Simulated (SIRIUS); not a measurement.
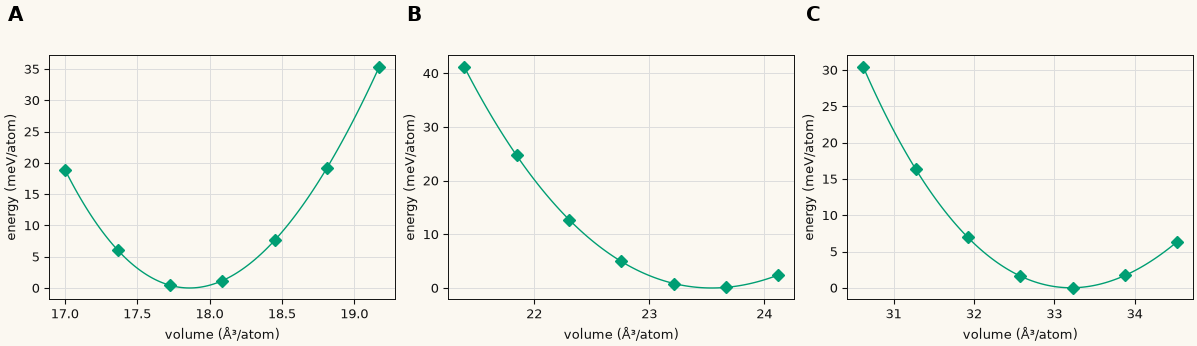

Each panel shows the energy against volume for one of these solids: BaS, Fm-3m (No. 225); ZnSe, F-43m (No. 216); ZrS, Fm-3m (No. 225).

Method: all-electron LAPW DFT, no spin polarisation; energies at scaled volumes of the given cell, shape and fractions fixed, counted from the fit's minimum, third-order Birch-Murnaghan fit (SIRIUS 7.12.0). Level: PBE.

Match the panels to the solids.

A is ZrS (energy from 0.48 meV/atom to 35.39 meV/atom, V0 17.86 Å³/atom, B0 134 GPa); B is ZnSe (energy from 0.11 meV/atom to 41.25 meV/atom, V0 23.54 Å³/atom, B0 56.9 GPa); C is BaS (energy from −0.02 meV/atom to 30.47 meV/atom, V0 33.21 Å³/atom, B0 41.6 GPa).

Timing: 3 timed runs behind this (PBE equation of state; inputs of 2 atoms) needed 4.5 to 7.5 min of wall time each, on one thread of Arm Neoverse V1 or Arm Neoverse V2. The hosts were shared with other jobs.
